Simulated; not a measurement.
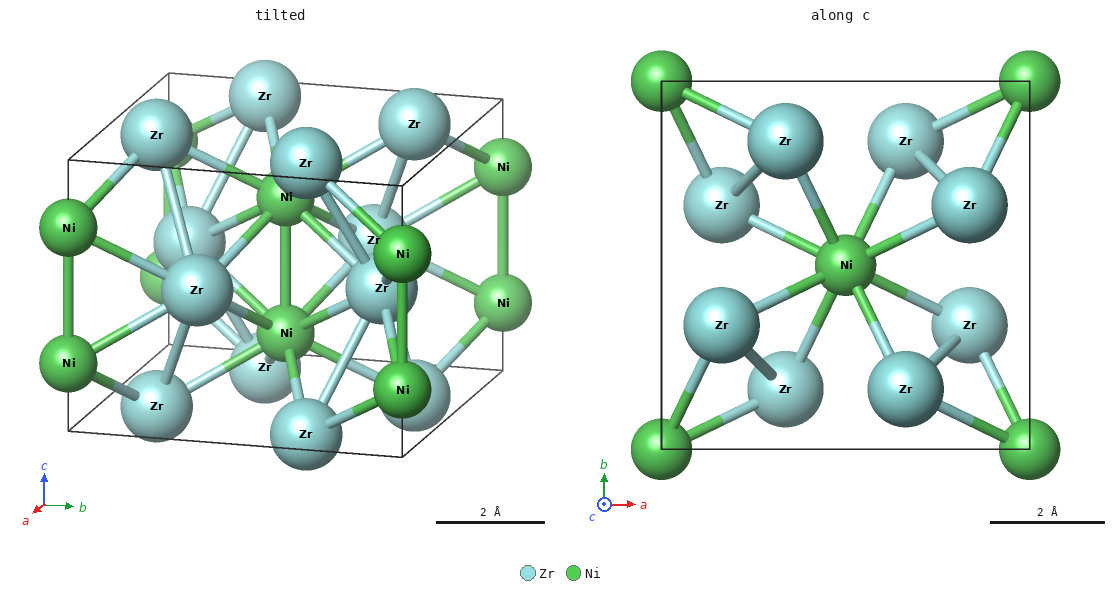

Ball-and-stick drawing of the structure, looking slightly off an axis and along the c axis. One conventional unit cell is outlined, and atoms on its boundary appear in each equivalent place. Cell: a = 6.50 Å, b = 6.50 Å, c = 5.24 Å, α = 90.00°, β = 90.00°, γ = 90.00°.

Provenance: a structure as deposited in the Crystallography Open Database. Earlier steps of the study may have refined or changed the cell and positions. It went into a calculation with the program.

**Give a description of the structure.**

It has the composition Zr$_{2}$Ni. The atoms follow space group I4/mcm (No. 140); the Bravais lattice is body-centred tetragonal. With Z = 4, the cell contains 8 Zr, 4 Ni. The Zr atoms are each bonded to four Ni and three Zr (about 2.8 Å to Ni, 3.0 to 3.1 Å to Zr). Ni is coordinated by eight Zr and two Ni (about 2.8 Å to Zr, 2.6 Å to Ni). Some metal-metal contacts may not be counted. The bonds build a three-dimensional framework.

Setup: DFT PBE, scalar-relativistic, plane waves, PAW; a basis cut at 420 eV, k-points about 0.15 Å⁻¹ apart, Gaussian smearing of 0.1 eV, no spin polarisation (a spin-restricted run, not always the ground state).

**What does the calculation say: metal or gapped?**

No gap: in this calculation bands cross the Fermi level.

**Give the Bader charge of each element.**

Zr +0.65 e; Ni -1.31 e.

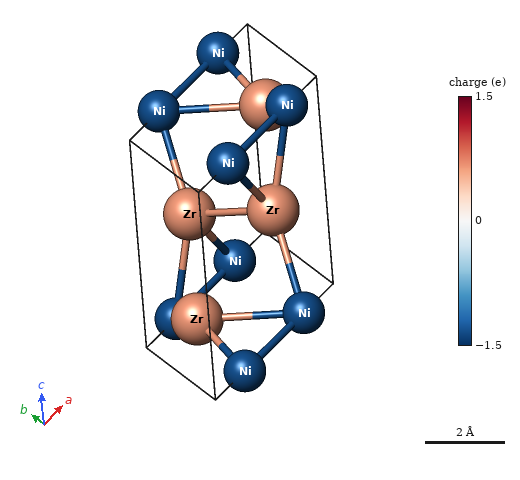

The atoms coloured by those charges. The run's cell of 6 atoms is drawn in a reduced setting, so axes and origin can differ from the first picture.

**Can this geometry be taken as optimised?**

Yes. All forces vanish to within 0.01 eV/Å. The pressure is 0.0 GPa, close to zero.

Run time: the PBE single point behind this (6 atoms in its input) needed 2.8 min (wall time) on one thread of Intel Xeon Platinum 8259CL (Skylake/Cascade Lake). The command was `dft run input.yaml --threads 1 --pin off --max-ram 2560MiB --backend cpu --events-out ev --progress --plain --runs-dir out`. The host was shared with other jobs. The program was a development build.
